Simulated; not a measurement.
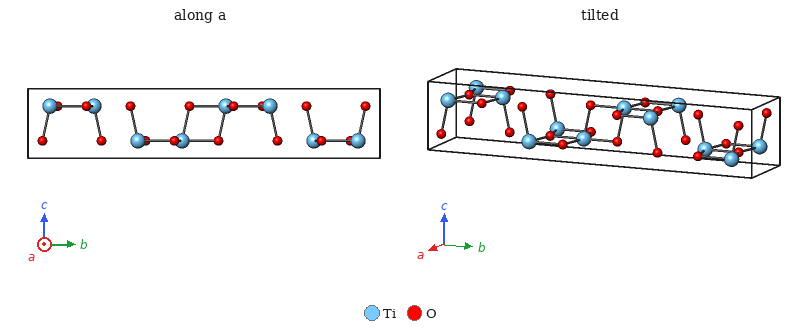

Drawn in the ball-and-stick manner and seen along the a axis and slightly off an axis. The conventional unit cell is drawn as a box.

TiO₂, space group Cmcm (No. 63), a = 3.78 Å, b = 19.17 Å, c = 3.78 Å, α = 90.00°, β = 90.00°, γ = 90.00°.

Results below were computed with DFT r2SCAN, scalar-relativistic, plane waves, PAW; the settings were a 500 eV plane-wave basis, k-points about 0.28 Å⁻¹ apart, Gaussian smearing of 0.05 eV, no spin polarisation.

Classify it as metallic or gapped, with the value.

A semiconductor at this level, with a gap of 2.31 eV on the k-mesh (the true edges may lie between mesh points, so the gap can be somewhat smaller).

What is the pressure at this volume?

The computed pressure is -4.4 GPa (stretched: it would shrink). The stress isn't hydrostatic: its largest component is 11.0 GPa in size.

Provenance: a structure as deposited in the Crystallography Open Database. The cell was then strained or its atoms displaced on purpose. It was run through an electronic-structure code as a DFT input.

At this level of theory the run's own cell isn't at rest (stretched, at -4 GPa and forces up to 1.6 eV/Å), so its distances can differ from those at equilibrium, the more so the softer the solid.

Cost: the r2SCAN single point behind this (12 atoms in its input) took 13 s of wall time on 2 threads of Intel Xeon 6975P-C (Granite Rapids), with a peak memory of 0.91 GiB. Command: `dft run input.yaml --threads 2 --pin off --max-ram 5120MiB --backend cpu --events-out ev --progress --plain --runs-dir out`. The host was shared with other jobs. The program was a development build.
